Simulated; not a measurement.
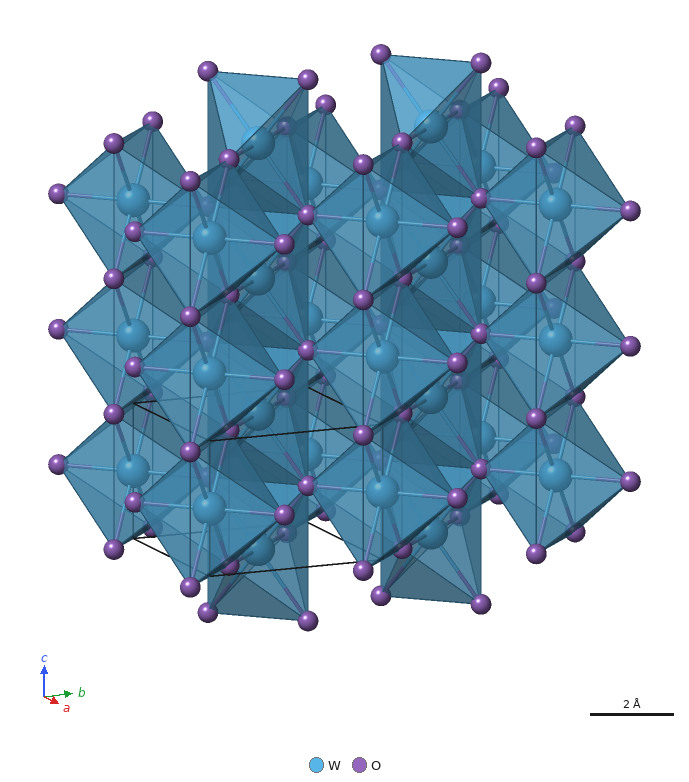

*The starting structure (polyhedral view of the cell of the calculation, repeated 1 × 2 × 3, seen slightly off an axis; polyhedra are completed across the faces of the cell).*

Geometry relaxation of WO2 (part 1 of 2)

The run: geometry relaxation of WO2 (P4₂/mnm, 6 atoms in the cell). Method and program: DFT PBE+U, scalar-relativistic, plane waves, PAW, Ueff = 6.2 eV on W d, no spin polarisation.

The structure was made by swapping elements on the sites of another compound; it need not be a known phase. It belongs to a series of runs on one base structure; here: V -> W on all its sites, cell and atoms relaxed.

Output
```
Warning: the atoms were moved onto the symmetric positions of the space group found under crystal.symmetry.tolerance 1.0e-5 (fractional; no operation is sought that the atoms, as they stand in a round, miss by more than twice it, and no atom is moved by as much as it), and the run uses the moved positions. Before a round's move an operation carried an atom to 6.16e-6 Å from where it should land, the largest such distance. Atom 2 (counting from 0) moved farthest, by 3.08e-6 Å; the longest move in fractions of the cell, of whichever atom, is 0.06 of the tolerance, in 1 round. To run the atoms as typed, lower crystal.symmetry.tolerance until the operations that they miss are no longer found, or set crystal.symmetry.detect: false (a key that needs symmetry detection or time reversal refuses this as the deck is read). The positions used, in the order of the run's atom list: position: [0.0, 0.0, 0.5]; position: [0.5, 0.5, 0.0]; position: [0.29950121145, 0.29950121144999997, 0.5]; position: [0.7004987885499999, 0.70049878855, 0.5]; position: [0.20049878855, 0.79950121145, 0.0]; position: [0.79950121145, 0.20049878855, 0.0]; The lattice was moved too: crystal.lattice, of which some number shows no typed digit to judge by, misses the space group found at crystal.symmetry.tolerance 1.0e-5 by more than rounding, which is why this is a warning: the operation that it misses by the most changes a squared length by the fraction 3.48e-6, and from 1e-6 on that is taken for a strain and not for rounding. The run uses the lattice that is a stretch of the typed one, with no rotation, onto the one that keeps every operation to a double's rounding (on a very oblique basis the stretch itself rounds by more); the deck's lattice vector that moved farthest moved by 4.01e-6 Å. To run the lattice as typed, set crystal.symmetry.tolerance under 3.47e-6, the least fraction by which an operation that the lattice misses changes a squared length (the same key also sets how far an atom may lie from its image, so lowering it can lose operations that the atoms keep only within it), or set crystal.symmetry.detect: false, as for the atoms. crystal.lattice made exact, in Å and degrees: [[4.606302585551742, 0.0, 0.0], [0.0, 4.606302585551741, 0.0], [0.0, 0.0, 3.3777919386]]. Pasted over the deck's crystal.lattice, beside positions in fractional coordinates, it runs the same cell (given as lengths and angles, that cell in the form's own orientation, a rigid turn of the misfit's size from the one run here, for which a checkpoint.post_process_only pass over this run's state can be refused: where this run relaxes nothing, give such a pass this deck's own crystal.lattice, as typed; behind a relaxation, as crystal.lattice, the state's own cell, identity.cell in its checkpoint.json), and a matrix so pasted ends this notice, except on a very skew basis of the lattice, where the rounding of the pasted numbers themselves can read as a misfit: the cell is then moved again, and that move is told again. The lattice as run is in this notice's lattice.as_run_ang field (Run.prep()["deck_notices"] in Python, the deck_notice line of an events file, deck_notices of dft run --dry-run=json, or deck_notices in record.json in the deck's checkpoint.write directory).
W: projections on atomic orbitals take those of the free atom [Kr 4d10 4f14] 5s2 5p6 5d4 6s2, of charge +0.00 (hamiltonian.pseudopotentials.projection_atoms); the dataset's partial waves leave at most 6.5e-5 of an orbital's norm unspanned inside its sphere
O: projections on atomic orbitals take those of the free atom [He] 2s2 2p4, of charge +0.00 (hamiltonian.pseudopotentials.projection_atoms); the dataset's partial waves leave at most 1.9e-8 of an orbital's norm unspanned inside its sphere
Engine: dft, aarch64-unknown-linux-gnu
Pseudopotentials: kind: paw
Pseudopotential: W, paw, valence charge 14, recommended cutoff 420 eV (normal), W.paw
Pseudopotential: O, paw, valence charge 6, recommended cutoff 420 eV (normal), O.paw
Functional definition: PBE
  parameter kappa = 0.804
  parameter beta = 0.06672455060314922
  exchange = pbe_x(kappa = kappa, mu = beta*pi^2/3)
  correlation = pbe_c(beta = beta)
Crystal: 6 atoms, lattice volume = 71.670 Å³
Basis set: ecut = 420 eV, 1403 PW (Γ), exchange–correlation on 64×64×48 points (8 copies of the dense FFT grid, shifted against one another)
Bands: 32, of which v1, the nominal top of the filled ones, is band 26 counted from 1 (25 counted from 0)
Symmetry: 16 space group operations
Space group: P42/mnm (ITA 136), of the structure as read, at distance tolerance 4.2e-5 Å
k-points: 50 of 288
Non-local potential: W, projectors of the file, l = 0: 3, l = 1: 2, l = 2: 2, l = 3: 1
Non-local potential: O, projectors of the file, l = 0: 2, l = 1: 2, l = 2: 1
PAW form: soft (Blöchl's): semilocal exchange-correlation on the pseudo side does not see the compensation charge
PAW one-centre angular grid: W, 590 points (default); XC on 64 Gauss nodes
PAW one-centre angular grid: O, 110 points (default); XC on 64 Gauss nodes
Initial density: superposition of atomic densities (chi_scale 0.1, normalization cell, long waves of neutral atoms under a Hubbard term (reshape's long-wave potential 0.00 eV rms, cloud 2.28 Å wide))
Initial wavefunctions: pseudopotential atomic-orbital guess
Functional: x = pbe(κ = 0.804, μ = 0.2195149727645171), c = pbe(β = 0.06672455060314922)
SCF iter   1: F=—  HF=-23024.748030 eV  |F-HF|=—  |Δ(HF+E_count)|=         —  Δρ=9.45e-2  dr2=6.23e0  ethr=3.10e-3  ⟨swp⟩=6.0  Hψ=6571  notcnv=0
preconditioner: auto → Kerker (q_TF=auto, 2.586 Å⁻¹)  [metal: Δε(μ)=0.012 eV  Ē_g=11.249 eV  σ=0.020 eV  W_gap=0.31  n_scr=18 (ndim 8)  ℏωp=26.3 eV  f_vac=0.000  D(μ)=7.76/eV (n_scr^D=104)]
SCF iter   2: F=—  HF=-23024.031671 eV  |F-HF|=—  |Δ(HF+E_count)|=   7.16e-1  Δρ=5.55e-2  dr2=8.12e-1  ethr=3.10e-3  ⟨swp⟩=2.0  Hψ=3109  notcnv=0  defer=85
SCF iter   3: F=—  HF=-23025.913743 eV  |F-HF|=—  |Δ(HF+E_count)|=    1.88e0  Δρ=5.30e-2  dr2=8.46e-1  ethr=1.56e-3  ⟨swp⟩=2.1  Hψ=2142  notcnv=0  defer=85
SCF iter   4: F=—  HF=-23027.195178 eV  |F-HF|=—  |Δ(HF+E_count)|=    1.28e0  Δρ=3.08e-2  dr2=3.06e-1  ethr=1.56e-3  ⟨swp⟩=2.0  Hψ=2177  notcnv=0  defer=92
SCF iter   5: F=—  HF=-23027.596068 eV  |F-HF|=—  |Δ(HF+E_count)|=   4.01e-1  Δρ=5.89e-3  dr2=1.63e-2  ethr=5.88e-4  ⟨swp⟩=3.1  Hψ=3493  notcnv=0  defer=93
SCF iter   6: F=—  HF=-23027.607275 eV  |F-HF|=—  |Δ(HF+E_count)|=   1.12e-2  Δρ=8.12e-4  dr2=7.47e-4  ethr=3.14e-5  ⟨swp⟩=2.4  Hψ=2844  notcnv=0  defer=93
SCF iter   7: F=—  HF=-23027.607400 eV  |F-HF|=—  |Δ(HF+E_count)|=   1.24e-4  Δρ=3.16e-4  dr2=9.18e-5  ethr=1.44e-6  ⟨swp⟩=2.2  Hψ=2248  notcnv=0  defer=93
SCF iter   8: F=—  HF=-23027.607482 eV  |F-HF|=—  |Δ(HF+E_count)|=   8.23e-5  Δρ=1.05e-4  dr2=8.11e-6  ethr=1.76e-7  ⟨swp⟩=2.1  Hψ=2258  notcnv=0  defer=93
SCF iter   9: F=—  HF=-23027.607485 eV  |F-HF|=—  |Δ(HF+E_count)|=   2.70e-6  Δρ=3.49e-5  dr2=6.02e-7  ethr=1.56e-8  ⟨swp⟩=2.0  Hψ=2375  notcnv=0  defer=93
SCF iter  10: F=—  HF=-23027.607485 eV  |F-HF|=—  |Δ(HF+E_count)|=   8.03e-7  Δρ=1.35e-5  dr2=7.12e-8  ethr=1.92e-10  ⟨swp⟩=10.9  Hψ=7253  notcnv=0
SCF iter  11: F=-23027.607485 eV  HF=-23027.607485 eV  |F-HF|=3.57e-10  |Δ(HF+E_count)|=   1.32e-7  Δρ=1.37e-6  dr2=8.97e-10  ethr=1.37e-10  ⟨swp⟩=5.0  Hψ=5540  notcnv=0
SCF 1 converged in 11 iterations: F = -23027.607485 eV  dr2 = 8.97e-10
  greatest PAW one-centre occupation: 1.000 electrons in one spin orbital (limit 2), on the W atom at site 0 (counted from 0), in its partial waves of l = 0
relax step   1: F+E_penalty+E_count = -23027.60748546 eV  Δ(F+E_penalty+E_count) = +0.000e0 eV  max|allowed force component| = 1.662e-3 eV/Å  Δτ_max = 0.0000 Å  P = +0.101 GPa  Ω = 71.670 Å³  (11 SCF iters, dr2 threshold 1.00e-7 eV, accepted)
Crystal: 6 atoms, lattice volume = 71.703 Å³
Initial density: handed on by an earlier stage of this run
Initial wavefunctions: those handed on with the density
iter 1 solved again at ethr=1.14e-8 eV; its pass at ethr=3.10e-3 eV (dr2=5.92e-6 eV) is discarded
SCF iter   1: F=—  HF=-23027.607360 eV  |F-HF|=—  |Δ(HF+E_count)|=         —  Δρ=9.51e-5  dr2=4.88e-6  ethr=1.14e-8  ⟨swp⟩=2.0  Hψ=8099  notcnv=0
preconditioner: auto → Resta (q_TF=auto, 2.586 Å⁻¹)  ε∞=6.5  [insulator: Δε(μ)=2.610 eV  Ē_g=11.235 eV  σ=0.020 eV  W_gap=1.00  n_scr=18 (ndim 8)  ℏωp=26.3 eV  f_vac=0.006  D(μ)=0.00/eV (n_scr^D=0)  ε∞_Penn≈6.5]
SCF iter   2: F=—  HF=-23027.607359 eV  |F-HF|=—  |Δ(HF+E_count)|=   7.96e-7  Δρ=3.94e-5  dr2=1.09e-6  ethr=9.39e-9  ⟨swp⟩=2.0  Hψ=2417  notcnv=0
SCF iter   3: F=—  HF=-23027.607359 eV  |F-HF|=—  |Δ(HF+E_count)|=   3.16e-8  Δρ=1.99e-5  dr2=3.18e-7  ethr=2.09e-9  ⟨swp⟩=2.2  Hψ=1961  notcnv=0
SCF iter   4: F=-23027.607359 eV  HF=-23027.607359 eV  |F-HF|=3.41e-9  |Δ(HF+E_count)|=   7.93e-9  Δρ=4.27e-6  dr2=1.36e-8  ethr=1.23e-10  ⟨swp⟩=3.1  Hψ=6514  notcnv=0
SCF 2 converged in 4 iterations: F = -23027.607359 eV  dr2 = 1.36e-8
  greatest PAW one-centre occupation: 1.000 electrons in one spin orbital (limit 2), on the W atom at site 1 (counted from 0), in its partial waves of l = 0
relax step   2: F+E_penalty+E_count = -23027.60735913 eV  Δ(F+E_penalty+E_count) = +1.263e-4 eV  max|allowed force component| = 1.976e-3 eV/Å  Δτ_max = 0.0001 Å  P = -0.022 GPa  Ω = 71.703 Å³  energy of the carried Pulay correction = -1.373e-4 eV  (4 SCF iters, dr2 threshold 6.39e-8 eV, accepted)
Initial wavefunctions: pseudopotential atomic-orbital guess (no wavefunctions were taken with the density)
iter 1 solved again at ethr=3.71e-9 eV; its pass at ethr=3.10e-3 eV (dr2=1.93e-6 eV) is discarded
SCF iter   1: F=—  HF=-23027.607528 eV  |F-HF|=—  |Δ(HF+E_count)|=         —  Δρ=6.80e-6  dr2=1.50e-8  ethr=3.71e-9  ⟨swp⟩=4.2  Hψ=12245  notcnv=0
preconditioner: auto → Resta (q_TF=auto, 2.586 Å⁻¹)  ε∞=6.5  [insulator: Δε(μ)=2.610 eV  Ē_g=11.236 eV  σ=0.020 eV  W_gap=1.00  n_scr=18 (ndim 8)  ℏωp=26.3 eV  f_vac=0.006  D(μ)=0.00/eV (n_scr^D=0)  ε∞_Penn≈6.5]
SCF iter   2: F=—  HF=-23027.607528 eV  |F-HF|=—  |Δ(HF+E_count)|=   2.31e-7  Δρ=3.90e-6  dr2=6.55e-9  ethr=2.89e-11  ⟨swp⟩=2.2  Hψ=2326  notcnv=0
SCF iter   3: F=—  HF=-23027.607528 eV  |F-HF|=—  |Δ(HF+E_count)|=   5.01e-9  Δρ=6.14e-7  dr2=3.92e-10  ethr=1.26e-11  ⟨swp⟩=2.0  Hψ=2240  notcnv=0
SCF iter   4: F=-23027.607528 eV  HF=-23027.607528 eV  |F-HF|=4.00e-11  |Δ(HF+E_count)|=  2.84e-10  Δρ=3.36e-7  dr2=5.25e-11  ethr=1.00e-12  ⟨swp⟩=5.8  Hψ=6092  notcnv=0
SCF 3 converged in 4 iterations: F = -23027.607528 eV  dr2 = 5.25e-11
relax step   3: F+E_penalty+E_count = -23027.60752776 eV  Δ(F+E_penalty+E_count) = -1.686e-4 eV  max|allowed force component| = 1.965e-3 eV/Å  Δτ_max = 0.0000 Å  P = -0.019 GPa  Ω = 71.703 Å³  stress off target by 2.50e-2 GPa  SCF on the basis re-selected at this cell (its energy is not comparable with the rows above)  (4 SCF iters)
```

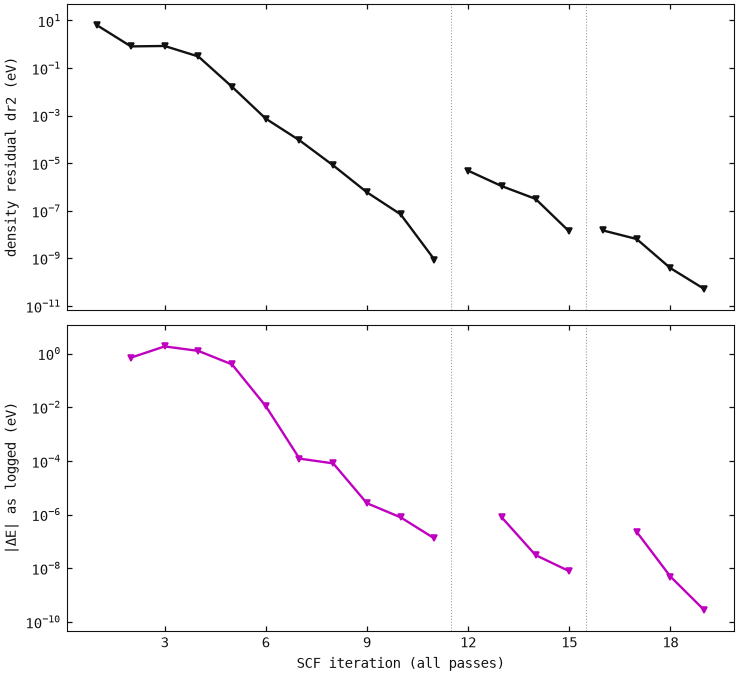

*Convergence of the self-consistent field: density residual dr2 and size of the energy change against the SCF iteration. The dotted lines part the SCF passes of the relaxation: geometry steps, rejected trials and re-solves on a re-selected basis.*

The passes take 11, 4 and 4 iterations.

The PBE+U cell relaxation behind this (6 atoms in its input) needed 22 s (wall time) on one thread of Arm Neoverse V2, with a peak memory of 0.45 GiB. The host was shared with other jobs. The program was a development build.
